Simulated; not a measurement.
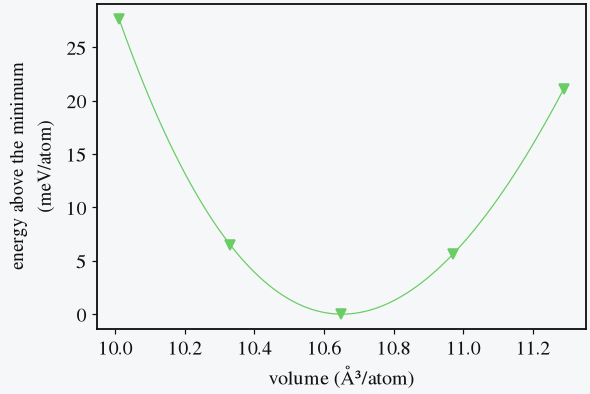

The plot gives the computed energy above the minimum against volume.

Method: third-order Birch-Murnaghan fit to density functional energies at scaled volumes of the given relaxed cell, shape and atoms relaxed at each volume (as far as symmetry leaves them free); energies count from the fitted minimum; plane waves with PAW datasets, Γ-centred k mesh. Level: PBE, no spin polarisation.

> For which of these solids was it computed?
A. Rh, Fm-3m (No. 225)
B. CoSn, P6/mmm (No. 191)
C. TiO₂, P4_2/mnm (No. 136)

C, TiO₂: energy above the minimum from 0.0 meV/atom to 27.7 meV/atom, V0 10.65 Å³/atom, B0 201 GPa. The others give: Rh, energy above the minimum from 0.0 meV/atom to 45.7 meV/atom, V0 14.04 Å³/atom, B0 258 GPa; CoSn, energy above the minimum from 0.0 meV/atom to 27.5 meV/atom, V0 17.12 Å³/atom, B0 128 GPa.

For CoSn, limits of the calculation: no spin polarisation, a magnetic state may lie lower.

Timing: 15 of the runs behind this took 2.2 to 73 s of wall time each (median 28 s), on 1 to 4 threads of various AMD EPYC, Arm Neoverse and Intel Xeon processors. The hosts were shared, so the times are rough. The program was a development build.
